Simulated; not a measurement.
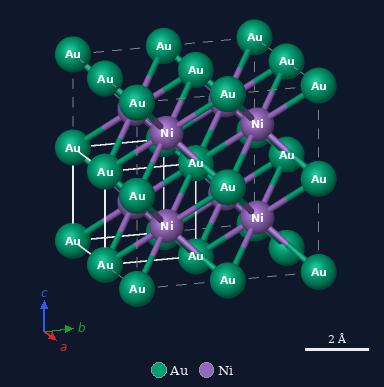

Drawn in the ball-and-stick manner and seen slightly off an axis. The drawing covers 2×2×2 cells, and the solid lines enclose one unit cell.

Describe the crystal.

- The stoichiometry is NiAu.
- Within 0.01 Å the space group is Pm-3m (No. 221), primitive cubic: caesium chloride (CsCl, B2) type.
- The cell comprises 1 formula unit: 1 Ni, 1 Au.
- The neighbours of Au are eight Ni in a cubic arrangement at about 2.7 Å. The neighbours of Ni are eight Au in a cubic arrangement at about 2.7 Å.
- The bonds build a three-dimensional framework.

Its origin is a structure as deposited in the Crystallography Open Database, with elements exchanged, so it need not be a known form of the compound. The geometry comes from a coarse first relaxation with DFT PBE, scalar-relativistic, plane waves, PAW.

The PBE cell relaxation behind this (2 atoms in its input) needed 23 s on one thread (processor not recorded). The program was a development build.
